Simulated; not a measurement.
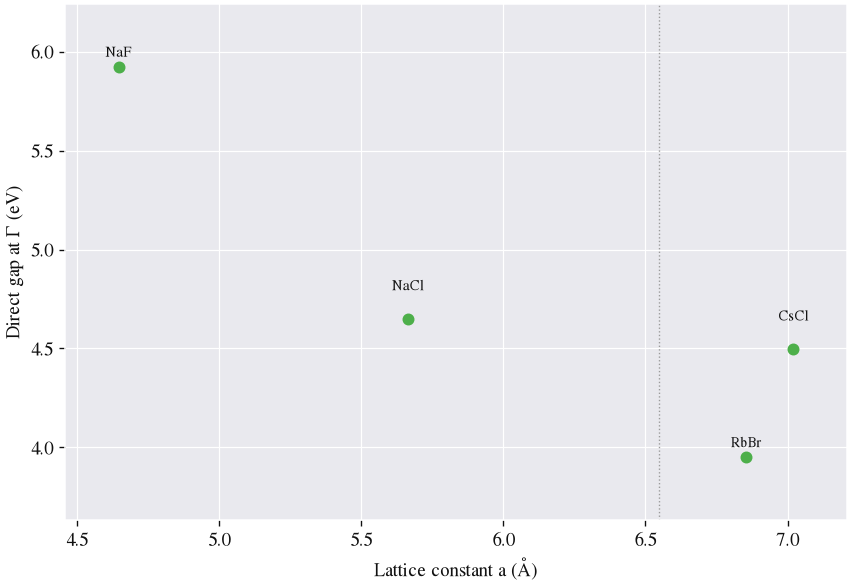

Direct gap at Γ, for five rocksalt crystals against the lattice constant, each in its database cell. All by LAPW with LDA, without spin-orbit coupling, no moments; potentials: all-electron LAPW.

| compound | a (Å) | k mesh | Γ (eV) |
| --- | --- | --- | --- |
| NaF | 4.647 | 10×10×10 | 5.92 |
| NaCl | 5.663 | 8×8×8 | 4.65 |
| RbBr | 6.854 | 7×7×7 | 3.95 |
| CsCl | 7.020 | 8×8×8 | 4.49 |

**RbCl (a = 6.548 Å, dotted line) is left out. Estimate its value at Γ.**

A straight line through the other values at Γ gives 4.42 eV. The run gives 4.60 eV at Γ, so the line is within 0.18 eV, though it misses the compounds that it was fitted to by up to 0.40 eV.

**Does the value at Γ follow the lattice constant?**

Loosely: it tends to fall by about 0.7 eV per Å (correlation −0.89). That rests on NaF alone: without it the correlation is −0.53. More than one element changes from compound to compound, so size isn't the only cause. The lowest value is 3.95 eV (RbBr) and the highest 5.92 eV (NaF).

LDA, GGA and most meta-GGA functionals understate gaps. Spin-orbit coupling is left out, which matters for Cs and Br. The usual form of CsCl is CsCl-type.

Cost: 5 timed runs behind this (inputs of 2 atoms) took 3.4 to 8.5 s of wall time each (median 4.5 s), on one thread of Arm Neoverse V2 or Intel Xeon Platinum 8488C (Sapphire Rapids), where recorded. Of these: LDA single point, 3.4 s. Some hosts were shared, and the program was a development build.
